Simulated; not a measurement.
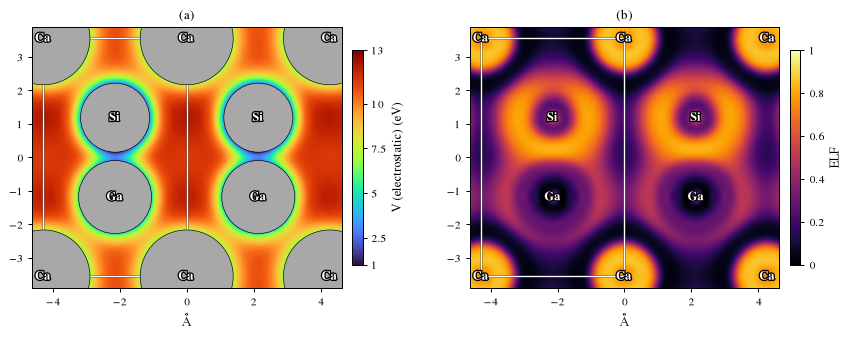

The picture shows: CaGaSi. (a) electrostatic potential energy of an electron; (b) electron localisation function on the (110) plane of the conventional cell. Grey discs cover the atomic cores in the potential map.

Space group P-6m2; a structure from a database of computed crystals, not necessarily the ambient phase; computed without spin polarisation.

Method: DFT PBEsol, scalar-relativistic, plane waves, PAW.

Input file:

```
crystal:
  lattice:
    - [4.1079182483, 0.0, 0.0]
    - [-2.0539591241, 3.5575615597, 0.0]
    - [0.0, 0.0, 4.40848383]
  atoms:
    - { symbol: Ca, position: [0.66666667, 0.33333333, 0.0] }
    - { symbol: Ga, position: [0.0, 0.0, 0.5] }
    - { symbol: Si, position: [0.33333333, 0.66666667, 0.5] }
basis:
  ecutwfc: 420
kpoints:
  mp_grid: { grid: [12, 12, 10] }
hamiltonian:
  xc: pbesol
scf:
  occupations: { method: gaussian, width: 0.1 }
output:
  forces: true
  stress: true
  eigenvalues: true
  write_density: true
  write_potential: true
  elf: true
  volumetric_format: npy
relax:
  adjacent_minimum: "off"
  f_tol: 0.005
  max_steps: 80
  cell: { stress_tol: 0.05 }
```

Launched as:

```sh
dft run input.yaml --threads 1 --pin off --max-ram 3072MiB --backend cpu --events-out ev --progress --plain --runs-dir out
```

Below, planes, directions and counts refer to the conventional cell (a = 4.11 Å, b = 4.11 Å, c = 4.28 Å, α = 90.00°, β = 90.00°, γ = 120.00°).

The fields are those of the run's last geometry, not of the input's.

Describe what can be read from this map.

The plane passes through Ca, Ga and Si nuclei.
Ga–Si (2.37 Å): the ELF peaks at about 0.85 in the valence shell of Si, 0.9 Å from its nucleus, and is about 0.70 at the midpoint.
Ca–Ga (3.19 Å): the ELF is about 0.20 at the midpoint and 0.05 at its lowest between the atoms; no localised pair shows between them.
Ca–Si (3.19 Å): the ELF peaks at about 0.70 in the valence shell of Si, 1.0 Å from its nucleus, and drops to about 0.05 between the two atoms.
The features right at Ca and Ga lie inside the PAW spheres, where the map follows smoothed inner orbitals and isn't to be read closely.
Outside the cores the potential energy rises away from the atoms and is highest about 2.1 Å from the nearest atoms; its zero is arbitrary.

Does the calculation make it a metal, or give it a gap?

It is gapless in this calculation (a metal or semimetal).

Cost: the PBEsol cell relaxation behind this (3 atoms in its input) took 1.9 min (wall time) on one thread of Arm Neoverse N1, with a peak memory of 0.47 GiB. The host was shared, and the program was a development build.
